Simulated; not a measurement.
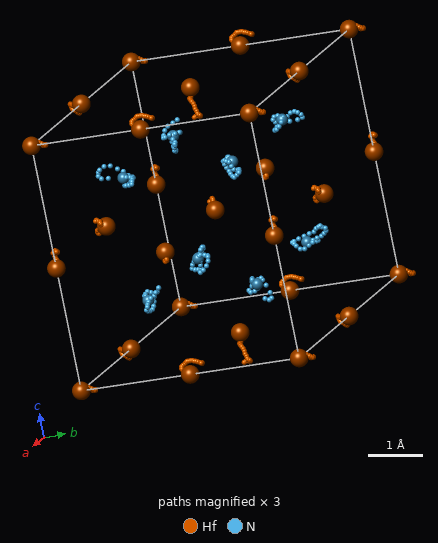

First-principles dynamics of a 16-atom cell of HfN (set up in Fm-3m), 98 fs long. Dots mark each atom's position at evenly spaced times, in the colour of its element; spheres stand at the starting positions. The excursions are magnified 3 times. Seen slightly off an axis in the reduced simulation cell.

Method: DFT PBE, scalar-relativistic, plane waves, PAW. Settings: plane-wave cutoff 420 eV; k-point mesh 2 × 2 × 2; Fermi-Dirac smearing 0.05 eV; volume 1.01 times that of the reference cell; Langevin thermostat (NVT); set temperature 450 K; time step 2 fs; friction 0.05 per fs.

How do the atoms move?

Answer. In the second half of the run the atoms are, in the root-mean-square, this far from where they began (common drift taken out): Hf 0.10 Å, N 0.08 Å. The run lasts only 98 fs, too short to tell vibration from diffusion. Over the second half the temperature averages 420 K (spread ±94 K). The potential energy still changes at the end, so equilibrium isn't shown. The potential energy in the second half lies on average 40.5 meV per atom above the first frame. The mean pressure there is 6.2 GPa.

The run took 100 s on 4 threads of Intel(R) Xeon(R) Platinum 8488C (Sapphire Rapids), on a shared host, peak memory 0.9 GiB.
